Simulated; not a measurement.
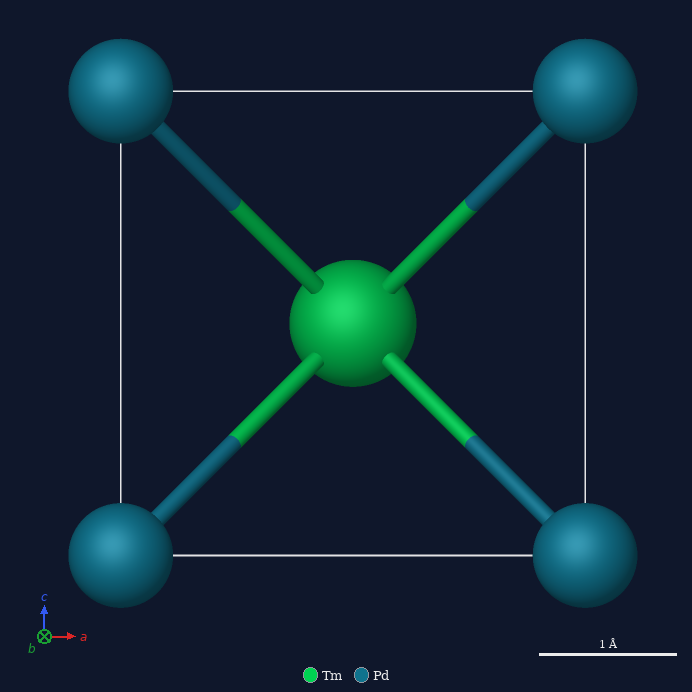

Shown here is a ball-and-stick view of the crystal, taken along the b axis. One conventional unit cell is framed, with atoms on its boundary repeated.

Lattice: a = 3.39 Å, b = 3.39 Å, c = 3.39 Å, α = 90.00°, β = 90.00°, γ = 90.00°.

The composition is TmPd.

### Give the coordination environment of Tm.

Each Tm has eight Pd in a cubic arrangement at about 2.9 Å.

### What kind of network do the bonds form?

The bonds build a three-dimensional framework.

The structure was taken from a structure as deposited in the Crystallography Open Database. The cell was then strained or its atoms displaced on purpose. It went into a calculation with the program.

At this level of theory the cell isn't at rest (compressed, at 10 GPa), so its distances can differ from those at equilibrium, the more so the softer the solid.

Timing: the run behind this (2 atoms in its input) needed 4.4 min on one thread (processor not recorded). Launch command: `dft run input.yaml --threads 1 --pin off --max-ram 3072MiB --backend cpu --events-out ev --progress --plain --runs-dir out`. The program was a development build.
